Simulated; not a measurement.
```cif
data_structure
_symmetry_space_group_name_H-M 'P 1'
_symmetry_Int_Tables_number 1
_cell_length_a 7.0940
_cell_length_b 8.7176
_cell_length_c 8.7176
_cell_angle_alpha 120.000
_cell_angle_beta 90.000
_cell_angle_gamma 90.000
_cell_volume 466.89
loop_
_atom_site_label
_atom_site_type_symbol
_atom_site_fract_x
_atom_site_fract_y
_atom_site_fract_z
_atom_site_occupancy
Cd1 Cd 0.35956 0.17517 0.83742 1
Cd2 Cd 0.35955 0.66394 0.32618 1
Cd3 Cd 0.35955 0.66394 0.83742 1
Cd4 Cd 0.61803 0.32273 0.64378 1
Cd5 Cd 0.61803 0.32274 0.17863 1
Cd6 Cd 0.64426 0.83435 0.66701 1
Cd7 Cd 0.61802 0.85759 0.17863 1
Eu1 Eu 0.00842 0.00426 0.49711 1
Eu2 Eu 0.00842 0.00426 0.00682 1
Eu3 Eu 0.00843 0.49454 0.49710 1
Eu4 Eu 0.99750 0.50101 0.00034 1
P1 P 0.77872 0.16768 0.33368 1
P2 P 0.75550 0.17009 0.83488 1
P3 P 0.75551 0.66648 0.33127 1
P4 P 0.75551 0.66648 0.83488 1
P5 P 0.23984 0.33455 0.66741 1
P6 P 0.23985 0.33455 0.16681 1
P7 P 0.24560 0.83435 0.66701 1
P8 P 0.23984 0.83396 0.16681 1
```

No Hubbard U on the f states and no spin–orbit coupling; spin-polarised.

Computed with DFT PBE, scalar-relativistic, plane waves, PAW.

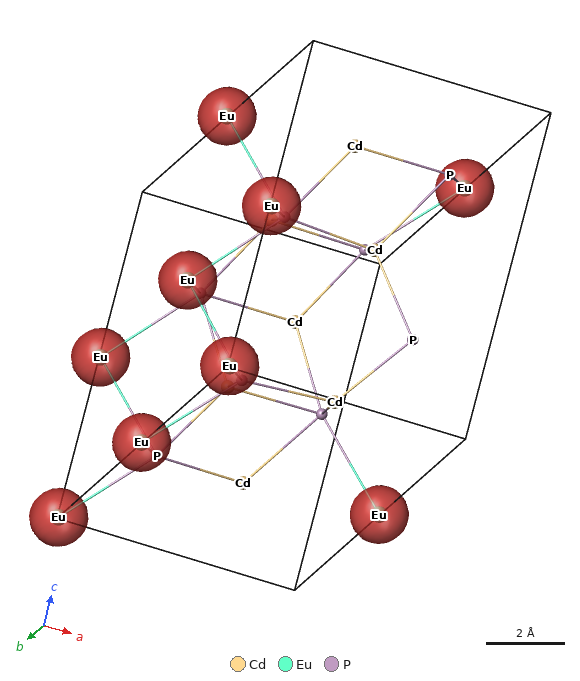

Eu₄Cd₇P₈ (cell with a defect). Isosurfaces of the magnetisation density (up minus down) at +0.6 (red) and −0.6 e/Å³ (blue), seen at an oblique angle. Sticks mark near contacts.

In a PAW calculation such maps are meaningful between the atoms, not at the nuclei.

> Where is the spin, and how is it ordered?

The spin density sits on Eu: +6.6 μB (×4) in one cell of 19 atoms, with smaller moments on other sites: P (up to −0.10 μB): parallel moments (a ferromagnetic arrangement) in this solution. The cell of the calculation (19 atoms) carries 26.1 μB of net spin moment. Only one sign reaches the isovalue.

Time and hardware: the PBE relaxation behind this (19 atoms in its input) took 7.9 min on 8 threads of Arm Neoverse V1, with a peak memory of 3.9 GiB. Launch command: `dft run input.yaml --threads 8 --pin off --max-ram 14336MiB --backend cpu --events-out ev --progress --plain --runs-dir out`. The host was shared, and the program was a development build.
